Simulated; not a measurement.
# ZnO: geometry relaxation (part 1 of 3)

- system: ZnO (slab, 12 atoms in the cell)
- method: DFT PBE-D3(BJ), scalar-relativistic, plane waves, PAW, PAW set soft_1, no spin polarisation

The structure derives from an entry of the Crystallography Open Database. The run did not end well. The input holds or restrains some coordinates. It belongs to a series of runs on one base structure; here: start relaxed.

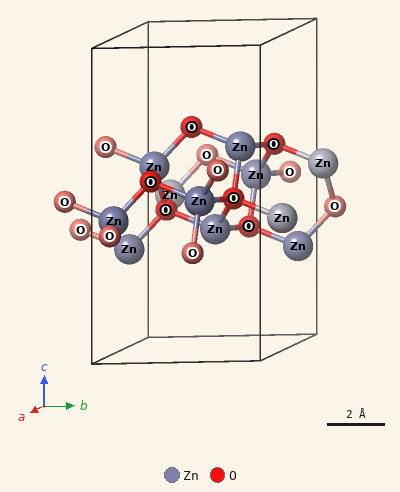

Figure 1. The structure as given in the input (ball-and-stick view of the cell of the calculation, with the vacuum cut short, seen slightly off an axis; neighbours outside the cell are drawn fainter). An atom can appear more than once, as a periodic image.

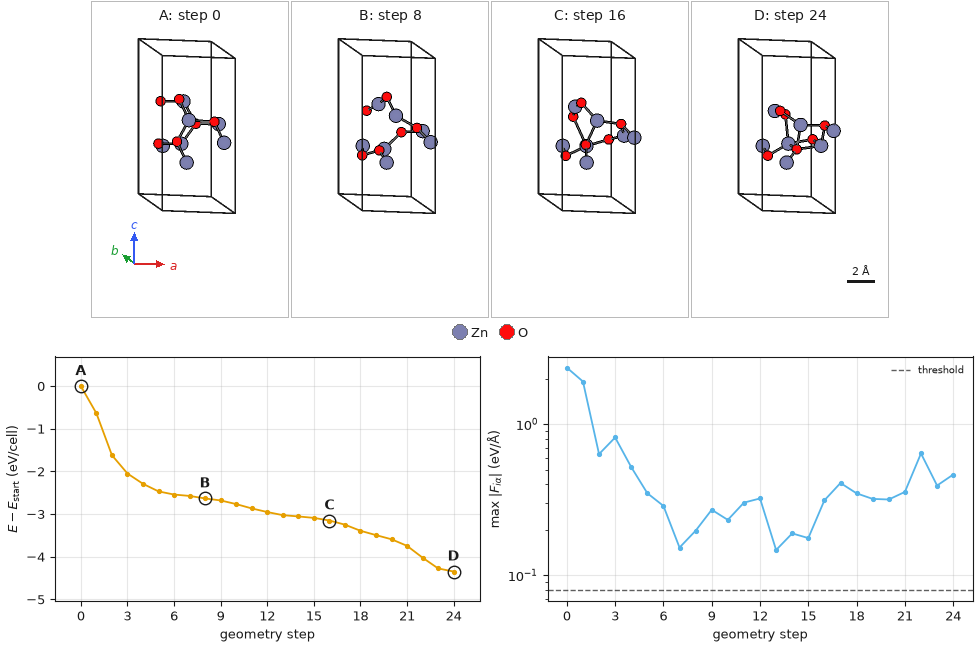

Figure 2. Frames of the restrained relaxation (ball-and-stick view of the cell of the calculation, with the vacuum cut short, seen slightly off an axis) above the curves, on which the letters mark them (the first geometry is step 0 here and step 1 in the log).

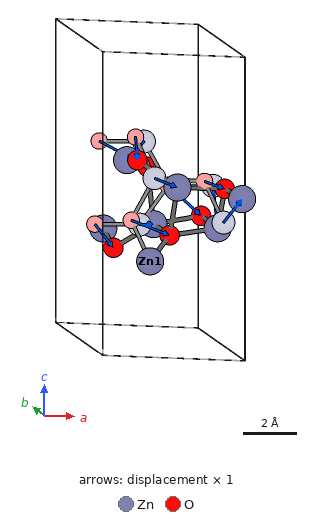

Figure 3. Start (faint) and end (solid) with the displacements as blue arrows, at true length (ball-and-stick view of the cell of the calculation, with the vacuum cut short, seen slightly off an axis). The relaxation stopped without meeting its thresholds, so the last structure isn't shown to be converged. The largest move is that of O11, 2.11 Å. Largest moves by element: O 2.11 Å, Zn 1.68 Å. The lattice vectors keep their values. Among the contacts that change: O7–Zn10 1.942 → 4.063 Å, O8–Zn10 3.741 → 1.945 Å, Zn5–O11 3.741 → 1.967 Å, O4–Zn6 3.741 → 1.980 Å. New near contacts form: O4–Zn6 (3.74 → 1.98 Å), O8–Zn10 (3.74 → 1.95 Å), Zn1–O7 (3.74 → 1.95 Å), Zn5–O11 (3.74 → 1.97 Å). Near contacts open: O4–Zn5 (1.94 → 3.51 Å), O7–Zn10 (1.94 → 4.06 Å), Zn6–O11 (1.94 → 3.57 Å). Among the angles that change: O3–Zn1–O4 108.2° → 142.5°, O4–Zn9–O8 110.7° → 82.1°, O8–Zn9–O12 110.7° → 136.9°. The energy falls by 4.345 eV per cell of the calculation in 24 geometry steps. Largest force component: 2.4 eV/Å at the start, 0.46 eV/Å at the end. (Atoms are counted from 1 in the order of the input.)

The input and output of the run follow.

### Input
```yaml
accuracy: low
crystal:
  lattice:
    - [5.533902, 0.0, 0.0]
    - [-2.766951, 5.34692, 0.0]
    - [0.0, 0.0, 17.392641]
  atoms:
    - { symbol: Zn, position: [0.3333333, 0.0, 0.0574956] }
    - { symbol: Zn, position: [0.4389826, 0.5446318, 0.1013226] }
    - { symbol: O, position: [0.1597014, 0.6527362, 0.090918] }
    - { symbol: O, position: [0.2653507, 0.197368, 0.134745] }
    - { symbol: Zn, position: [0.8779651, 0.0892636, 0.1451496] }
    - { symbol: Zn, position: [0.9836144, 0.6338954, 0.1889766] }
    - { symbol: O, position: [0.7043332, 0.7419998, 0.178572] }
    - { symbol: O, position: [0.8099825, 0.2866316, 0.222399] }
    - { symbol: Zn, position: [0.4225969, 0.1785272, 0.2328036] }
    - { symbol: Zn, position: [0.5282462, 0.723159, 0.2766306] }
    - { symbol: O, position: [0.248965, 0.8312634, 0.266226] }
    - { symbol: O, position: [0.3546143, 0.3758952, 0.310053] }
basis:
  ecutwfc: 420.0
kpoints:
  mp_grid: { grid: [2, 2, 1] }
hamiltonian:
  xc: pbe
  dispersion: d3bj
  pseudopotentials: { kind: paw, paw: { folder: soft_1 } }
scf:
  occupations: { method: fermi_dirac, width: 0.02 }
  lower_state_search: "off"
relax:
  f_tol: 0.08
  max_steps: 25
  adjacent_minimum: "off"
  constraints: [{ sites: [0] }]
```

Launched with:
```bash
dft run input.yaml --threads 1 --pin off --max-ram 3072MiB --backend cpu --events-out ev --progress --plain --runs-dir out
```

### Output
```
Engine: dft, aarch64-unknown-linux-gnu
Pseudopotentials: kind: paw
Pseudopotential: Zn, paw, valence charge 12, recommended cutoff 420 eV (normal), [file]
Pseudopotential: O, paw, valence charge 6, recommended cutoff 420 eV (normal), [file]
Functional definition: PBE
  parameter kappa = 0.804
  parameter beta = 0.06672455060314922
  exchange = pbe_x(kappa = kappa, mu = beta*pi^2/3)
  correlation = pbe_c(beta = beta)
Crystal: 12 atoms, lattice volume = 514.637 Å³
Basis set: ecut = 420 eV, 10043 PW (Γ), exchange–correlation on 80×90×240 points (8 copies of the dense FFT grid, shifted against one another)
Bands: 66, of which v1, the nominal top of the filled ones, is band 54 counted from 1 (53 counted from 0)
Symmetry: 1 space group operations
Space group: P1 (ITA 1), of the structure as read, at distance tolerance 8.0e-5 Å
k-points: 4
Non-local potential: Zn, projectors of the file, l = 0: 2, l = 1: 2, l = 2: 3, l = 3: 1
Non-local potential: O, projectors of the file, l = 0: 2, l = 1: 2, l = 2: 1
PAW form: soft (Blöchl's): semilocal exchange-correlation on the pseudo side does not see the compensation charge
PAW one-centre angular grid: Zn, 590 points (default); XC on 64 Gauss nodes
PAW one-centre angular grid: O, 110 points (default); XC on 64 Gauss nodes
Initial density: superposition of atomic densities (neutral atoms: chi_scale 0, normalization atom)
Initial wavefunctions: pseudopotential atomic-orbital guess
Functional: x = pbe(κ = 0.804, μ = 0.2195149727645171), c = pbe(β = 0.06672455060314922)
SCF iter   1: F=—  HF=-23329.734510 eV  |F-HF|=—  |Δ(HF+E_count)|=         —  Δρ=8.86e-2  dr2=6.31e1  ethr=3.10e-3  ⟨swp⟩=8.2  Hψ=1277  notcnv=0  defer=3
preconditioner: auto → Resta (q_TF=auto, 2.103 Å⁻¹)  ε∞=3.2  [insulator: Δε(μ)=2.092 eV  Ē_g=11.355 eV  σ=0.020 eV  W_gap=1.00  n_scr=68 (ndim 8)  ℏωp=17.0 eV  f_vac=0.635  D(μ)=0.00/eV (n_scr^D=0)  ε∞_Penn≈3.2  vacuum switching on, ρ_ref=9.4e-3 e/Å³]
SCF iter   2: F=—  HF=-23320.736424 eV  |F-HF|=—  |Δ(HF+E_count)|=    9.00e0  Δρ=9.92e-2  dr2=1.08e2  ethr=3.10e-3  ⟨swp⟩=4.8  Hψ=719  notcnv=0  defer=21
preconditioner: auto → LDOS  [insulator: Δε(μ)=0.101 eV  Ē_g=10.575 eV  σ=0.020 eV  W_gap=0.85  n_scr=68 (ndim 8)  ℏωp=17.0 eV  f_vac=0.641  D(μ)=3.49/eV (n_scr^D=6)  ε∞_Penn≈3.6  β→1.0]
SCF iter   3: F=—  HF=-23316.230372 eV  |F-HF|=—  |Δ(HF+E_count)|=    4.51e0  Δρ=2.83e-2  dr2=1.02e1  ethr=3.10e-3  ⟨swp⟩=4.2  Hψ=588  notcnv=0  defer=17
SCF iter   4: F=—  HF=-23316.211082 eV  |F-HF|=—  |Δ(HF+E_count)|=   1.93e-2  Δρ=5.02e-2  dr2=2.37e1  ethr=3.10e-3  ⟨swp⟩=3.0  Hψ=562  notcnv=0  defer=23  recentre
SCF iter   5: F=—  HF=-23315.374640 eV  |F-HF|=—  |Δ(HF+E_count)|=   8.36e-1  Δρ=1.90e-2  dr2=5.90e0  ethr=3.10e-3  ⟨swp⟩=3.2  Hψ=400  notcnv=0  defer=15
SCF iter   6: F=—  HF=-23315.010779 eV  |F-HF|=—  |Δ(HF+E_count)|=   3.64e-1  Δρ=2.94e-2  dr2=9.82e0  ethr=3.10e-3  ⟨swp⟩=2.5  Hψ=335  notcnv=0  defer=19
SCF iter   7: F=—  HF=-23314.794874 eV  |F-HF|=—  |Δ(HF+E_count)|=   2.16e-1  Δρ=4.24e-3  dr2=9.94e-2  ethr=3.10e-3  ⟨swp⟩=1.2  Hψ=305  notcnv=0  defer=19
SCF iter   8: F=—  HF=-23314.794250 eV  |F-HF|=—  |Δ(HF+E_count)|=   6.23e-4  Δρ=6.95e-3  dr2=5.55e-1  ethr=9.20e-5  ⟨swp⟩=2.0  Hψ=303  notcnv=0  defer=19
SCF iter   9: F=—  HF=-23314.784696 eV  |F-HF|=—  |Δ(HF+E_count)|=   9.55e-3  Δρ=2.84e-3  dr2=8.21e-2  ethr=9.20e-5  ⟨swp⟩=2.0  Hψ=263  notcnv=0  defer=19
SCF iter  10: F=—  HF=-23314.782422 eV  |F-HF|=—  |Δ(HF+E_count)|=   2.27e-3  Δρ=7.15e-4  dr2=4.33e-3  ethr=7.60e-5  ⟨swp⟩=2.0  Hψ=256  notcnv=0  defer=19
SCF iter  11: F=—  HF=-23314.782671 eV  |F-HF|=—  |Δ(HF+E_count)|=   2.49e-4  Δρ=6.05e-4  dr2=3.11e-3  ethr=4.01e-6  ⟨swp⟩=2.0  Hψ=454  notcnv=0  defer=19
SCF iter  12: F=—  HF=-23314.782577 eV  |F-HF|=—  |Δ(HF+E_count)|=   9.39e-5  Δρ=2.34e-4  dr2=4.49e-4  ethr=2.88e-6  ⟨swp⟩=2.0  Hψ=453  notcnv=0  defer=19
SCF iter  13: F=—  HF=-23314.782601 eV  |F-HF|=—  |Δ(HF+E_count)|=   2.38e-5  Δρ=1.21e-4  dr2=7.60e-5  ethr=9.26e-8  ⟨swp⟩=3.0  Hψ=951  notcnv=0
SCF iter  14: F=-23314.782595 eV  HF=-23314.782618 eV  |F-HF|=2.37e-5  |Δ(HF+E_count)|=   1.76e-5  Δρ=9.55e-5  dr2=4.98e-5  ethr=7.04e-8  ⟨swp⟩=4.0  Hψ=849  notcnv=0
SCF 1 converged in 14 iterations: F = -23314.782595 eV  dr2 = 4.98e-5
  greatest PAW one-centre occupation: 0.989 electrons in one spin orbital (limit 2), on the Zn atom at site 4 (counted from 0), in its partial waves of l = 2
relax step   1: F+E_penalty+E_count = -23314.78259475 eV  Δ(F+E_penalty+E_count) = +0.000e0 eV  max|allowed force component| = 2.368e0 eV/Å  Δτ_max = 0.0000 Å  (14 SCF iters, dr2 threshold 1.00e-4 eV, accepted)
Initial density: handed on by an earlier stage of this run
Initial wavefunctions: those handed on with the density
iter 1 solved again at ethr=8.14e-4 eV; its pass at ethr=3.10e-3 eV (dr2=8.79e-1 eV) is discarded
SCF iter   1: F=—  HF=-23315.522281 eV  |F-HF|=—  |Δ(HF+E_count)|=         —  Δρ=1.22e-2  dr2=8.70e-1  ethr=8.14e-4  ⟨swp⟩=1.0  Hψ=1149  notcnv=0  defer=14
preconditioner: auto → LDOS  [insulator: Δε(μ)=0.096 eV  Ē_g=10.614 eV  σ=0.020 eV  W_gap=0.84  n_scr=68 (ndim 8)  ℏωp=17.0 eV  f_vac=0.650  D(μ)=3.81/eV (n_scr^D=6)  ε∞_Penn≈3.6  β→1.0]
SCF iter   2: F=—  HF=-23315.439726 eV  |F-HF|=—  |Δ(HF+E_count)|=   8.26e-2  Δρ=7.07e-3  dr2=1.25e-1  ethr=8.05e-4  ⟨swp⟩=3.5  Hψ=490  notcnv=0  defer=14
SCF iter   3: F=—  HF=-23315.420620 eV  |F-HF|=—  |Δ(HF+E_count)|=   1.91e-2  Δρ=3.08e-3  dr2=4.75e-2  ethr=1.16e-4  ⟨swp⟩=3.0  Hψ=522  notcnv=0  defer=19
SCF iter   4: F=—  HF=-23315.419244 eV  |F-HF|=—  |Δ(HF+E_count)|=   1.38e-3  Δρ=1.04e-3  dr2=6.14e-3  ethr=4.40e-5  ⟨swp⟩=2.0  Hψ=286  notcnv=0  defer=19
SCF iter   5: F=—  HF=-23315.419043 eV  |F-HF|=—  |Δ(HF+E_count)|=   2.01e-4  Δρ=5.90e-4  dr2=1.99e-3  ethr=5.68e-6  ⟨swp⟩=2.0  Hψ=456  notcnv=0  defer=19
SCF iter   6: F=—  HF=-23315.419233 eV  |F-HF|=—  |Δ(HF+E_count)|=   1.90e-4  Δρ=3.58e-4  dr2=6.69e-4  ethr=1.84e-6  ⟨swp⟩=2.0  Hψ=469  notcnv=0  defer=19
SCF iter   7: F=—  HF=-23315.419274 eV  |F-HF|=—  |Δ(HF+E_count)|=   4.11e-5  Δρ=2.05e-4  dr2=2.11e-4  ethr=6.19e-7  ⟨swp⟩=2.0  Hψ=466  notcnv=0  defer=19
SCF iter   8: F=-23315.419316 eV  HF=-23315.419306 eV  |F-HF|=9.80e-6  |Δ(HF+E_count)|=   3.21e-5  Δρ=7.76e-5  dr2=3.76e-5  ethr=9.26e-8  ⟨swp⟩=3.0  Hψ=1128  notcnv=0
SCF 2 converged in 8 iterations: F = -23315.419316 eV  dr2 = 3.76e-5
relax step   2: F+E_penalty+E_count = -23315.41931587 eV  Δ(F+E_penalty+E_count) = -6.367e-1 eV  max|allowed force component| = 1.917e0 eV/Å  Δτ_max = 0.1357 Å  (8 SCF iters, dr2 threshold 1.00e-4 eV, accepted)
iter 1 solved again at ethr=9.86e-4 eV; its pass at ethr=3.10e-3 eV (dr2=1.06e0 eV) is discarded
SCF iter   1: F=—  HF=-23316.692005 eV  |F-HF|=—  |Δ(HF+E_count)|=         —  Δρ=1.54e-2  dr2=1.05e0  ethr=9.86e-4  ⟨swp⟩=1.0  Hψ=1169  notcnv=0  defer=13
preconditioner: auto → Resta (q_TF=auto, 2.103 Å⁻¹)  ε∞=3.5  [insulator: Δε(μ)=0.446 eV  Ē_g=10.821 eV  σ=0.020 eV  W_gap=1.00  n_scr=68 (ndim 8)  ℏωp=17.0 eV  f_vac=0.654  D(μ)=0.00/eV (n_scr^D=0)  ε∞_Penn≈3.5  vacuum switching on, ρ_ref=8.5e-3 e/Å³]
[...]
preconditioner: auto → LDOS  [insulator: Δε(μ)=0.052 eV  Ē_g=10.803 eV  σ=0.020 eV  W_gap=0.57  n_scr=68 (ndim 8)  ℏωp=17.0 eV  f_vac=0.655  D(μ)=8.71/eV (n_scr^D=50)  ε∞_Penn≈3.5  β→1.0]
relax step   3: F+E_penalty+E_count = -23316.40107620 eV  Δ(F+E_penalty+E_count) = -9.818e-1 eV  max|allowed force component| = 6.348e-1 eV/Å  Δτ_max = 0.1945 Å  (7 SCF iters, dr2 threshold 1.00e-4 eV, accepted)
preconditioner: auto → LDOS  [insulator: Δε(μ)=0.205 eV  Ē_g=10.832 eV  σ=0.020 eV  W_gap=0.99  n_scr=68 (ndim 8)  ℏωp=17.0 eV  f_vac=0.654  D(μ)=0.40/eV (n_scr^D=2)  ε∞_Penn≈3.5  β→1.0]
preconditioner: auto → Resta (q_TF=auto, 2.103 Å⁻¹)  ε∞=3.4  [insulator: Δε(μ)=0.756 eV  Ē_g=10.932 eV  σ=0.020 eV  W_gap=1.00  n_scr=68 (ndim 8)  ℏωp=17.0 eV  f_vac=0.656  D(μ)=0.00/eV (n_scr^D=0)  ε∞_Penn≈3.4  vacuum switching on, ρ_ref=8.7e-3 e/Å³  β→0.5]
  greatest PAW one-centre occupation: 0.990 electrons in one spin orbital (limit 2), on the Zn atom at site 0 (counted from 0), in its partial waves of l = 2
relax step   4: F+E_penalty+E_count = -23316.83015884 eV  Δ(F+E_penalty+E_count) = -4.291e-1 eV  max|allowed force component| = 8.173e-1 eV/Å  Δτ_max = 0.1944 Å  (8 SCF iters, dr2 threshold 4.42e-5 eV, accepted)
preconditioner: auto → Resta (q_TF=auto, 2.103 Å⁻¹)  ε∞=3.4  [insulator: Δε(μ)=0.456 eV  Ē_g=10.962 eV  σ=0.020 eV  W_gap=1.00  n_scr=68 (ndim 8)  ℏωp=17.0 eV  f_vac=0.655  D(μ)=0.00/eV (n_scr^D=0)  ε∞_Penn≈3.4  vacuum switching on, ρ_ref=8.7e-3 e/Å³]
relax step   5: F+E_penalty+E_count = -23317.07172993 eV  Δ(F+E_penalty+E_count) = -2.416e-1 eV  max|allowed force component| = 5.206e-1 eV/Å  Δτ_max = 0.2000 Å  (7 SCF iters, dr2 threshold 7.33e-5 eV, accepted)
preconditioner: auto → Resta (q_TF=auto, 2.103 Å⁻¹)  ε∞=3.4  [insulator: Δε(μ)=0.665 eV  Ē_g=11.024 eV  σ=0.020 eV  W_gap=1.00  n_scr=68 (ndim 8)  ℏωp=17.0 eV  f_vac=0.652  D(μ)=0.00/eV (n_scr^D=0)  ε∞_Penn≈3.4  vacuum switching on, ρ_ref=8.8e-3 e/Å³]
relax step   6: F+E_penalty+E_count = -23317.24913281 eV  Δ(F+E_penalty+E_count) = -1.774e-1 eV  max|allowed force component| = 3.498e-1 eV/Å  Δτ_max = 0.1945 Å  (7 SCF iters, dr2 threshold 1.00e-4 eV, accepted)
preconditioner: auto → Resta (q_TF=auto, 2.103 Å⁻¹)  ε∞=3.3  [insulator: Δε(μ)=1.218 eV  Ē_g=11.160 eV  σ=0.020 eV  W_gap=1.00  n_scr=68 (ndim 8)  ℏωp=17.0 eV  f_vac=0.654  D(μ)=0.00/eV (n_scr^D=0)  ε∞_Penn≈3.3  vacuum switching on, ρ_ref=9.0e-3 e/Å³]
  greatest PAW one-centre occupation: 0.991 electrons in one spin orbital (limit 2), on the Zn atom at site 0 (counted from 0), in its partial waves of l = 2
relax step   7: F+E_penalty+E_count = -23317.32302643 eV  Δ(F+E_penalty+E_count) = -7.389e-2 eV  max|allowed force component| = 2.884e-1 eV/Å  Δτ_max = 0.2000 Å  (7 SCF iters, dr2 threshold 4.97e-5 eV, accepted)
preconditioner: auto → Resta (q_TF=auto, 2.103 Å⁻¹)  ε∞=3.3  [insulator: Δε(μ)=1.209 eV  Ē_g=11.158 eV  σ=0.020 eV  W_gap=1.00  n_scr=68 (ndim 8)  ℏωp=17.0 eV  f_vac=0.652  D(μ)=0.00/eV (n_scr^D=0)  ε∞_Penn≈3.3  vacuum switching on, ρ_ref=9.0e-3 e/Å³]
relax step   8: F+E_penalty+E_count = -23317.35526949 eV  Δ(F+E_penalty+E_count) = -3.224e-2 eV  max|allowed force component| = 1.530e-1 eV/Å  Δτ_max = 0.1196 Å  (6 SCF iters, dr2 threshold 3.76e-5 eV, accepted)
preconditioner: auto → Resta (q_TF=auto, 2.103 Å⁻¹)  ε∞=3.3  [insulator: Δε(μ)=1.163 eV  Ē_g=11.163 eV  σ=0.020 eV  W_gap=1.00  n_scr=68 (ndim 8)  ℏωp=17.0 eV  f_vac=0.649  D(μ)=0.00/eV (n_scr^D=0)  ε∞_Penn≈3.3  vacuum switching on, ρ_ref=9.0e-3 e/Å³]
relax step   9: F+E_penalty+E_count = -23317.41449332 eV  Δ(F+E_penalty+E_count) = -5.922e-2 eV  max|allowed force component| = 1.976e-1 eV/Å  Δτ_max = 0.2000 Å  (8 SCF iters, dr2 threshold 6.58e-6 eV, accepted)
preconditioner: auto → Resta (q_TF=auto, 2.103 Å⁻¹)  ε∞=3.3  [insulator: Δε(μ)=1.175 eV  Ē_g=11.117 eV  σ=0.020 eV  W_gap=1.00  n_scr=68 (ndim 8)  ℏωp=17.0 eV  f_vac=0.646  D(μ)=0.00/eV (n_scr^D=0)  ε∞_Penn≈3.3  vacuum switching on, ρ_ref=9.0e-3 e/Å³]
relax step  10: F+E_penalty+E_count = -23317.46109823 eV  Δ(F+E_penalty+E_count) = -4.660e-2 eV  max|allowed force component| = 2.719e-1 eV/Å  Δτ_max = 0.1708 Å  (7 SCF iters, dr2 threshold 1.10e-5 eV, accepted)
preconditioner: auto → Resta (q_TF=auto, 2.103 Å⁻¹)  ε∞=3.3  [insulator: Δε(μ)=1.193 eV  Ē_g=11.120 eV  σ=0.020 eV  W_gap=1.00  n_scr=68 (ndim 8)  ℏωp=17.0 eV  f_vac=0.646  D(μ)=0.00/eV (n_scr^D=0)  ε∞_Penn≈3.3  vacuum switching on, ρ_ref=9.0e-3 e/Å³]
relax step  11: F+E_penalty+E_count = -23317.54677329 eV  Δ(F+E_penalty+E_count) = -8.568e-2 eV  max|allowed force component| = 2.330e-1 eV/Å  Δτ_max = 0.1949 Å  (6 SCF iters, dr2 threshold 7.39e-5 eV, accepted)
preconditioner: auto → Resta (q_TF=auto, 2.103 Å⁻¹)  ε∞=3.3  [insulator: Δε(μ)=1.199 eV  Ē_g=11.116 eV  σ=0.020 eV  W_gap=1.00  n_scr=68 (ndim 8)  ℏωp=17.0 eV  f_vac=0.647  D(μ)=0.00/eV (n_scr^D=0)  ε∞_Penn≈3.3  vacuum switching on, ρ_ref=9.0e-3 e/Å³]
relax step  12: F+E_penalty+E_count = -23317.64792838 eV  Δ(F+E_penalty+E_count) = -1.012e-1 eV  max|allowed force component| = 3.031e-1 eV/Å  Δτ_max = 0.1903 Å  (7 SCF iters, dr2 threshold 3.99e-5 eV, accepted)
preconditioner: auto → Resta (q_TF=auto, 2.103 Å⁻¹)  ε∞=3.3  [insulator: Δε(μ)=1.168 eV  Ē_g=11.127 eV  σ=0.020 eV  W_gap=1.00  n_scr=68 (ndim 8)  ℏωp=17.0 eV  f_vac=0.649  D(μ)=0.00/eV (n_scr^D=0)  ε∞_Penn≈3.3  vacuum switching on, ρ_ref=9.0e-3 e/Å³]
  greatest PAW one-centre occupation: 0.990 electrons in one spin orbital (limit 2), on the Zn atom at site 9 (counted from 0), in its partial waves of l = 2
```

Cost: the PBE-D3(BJ) relaxation behind this (12 atoms in its input) lasted 3.2 min of wall time on one thread of Arm Neoverse V1, with a peak memory of 0.64 GiB. The host was shared with other jobs. The program was a development build.
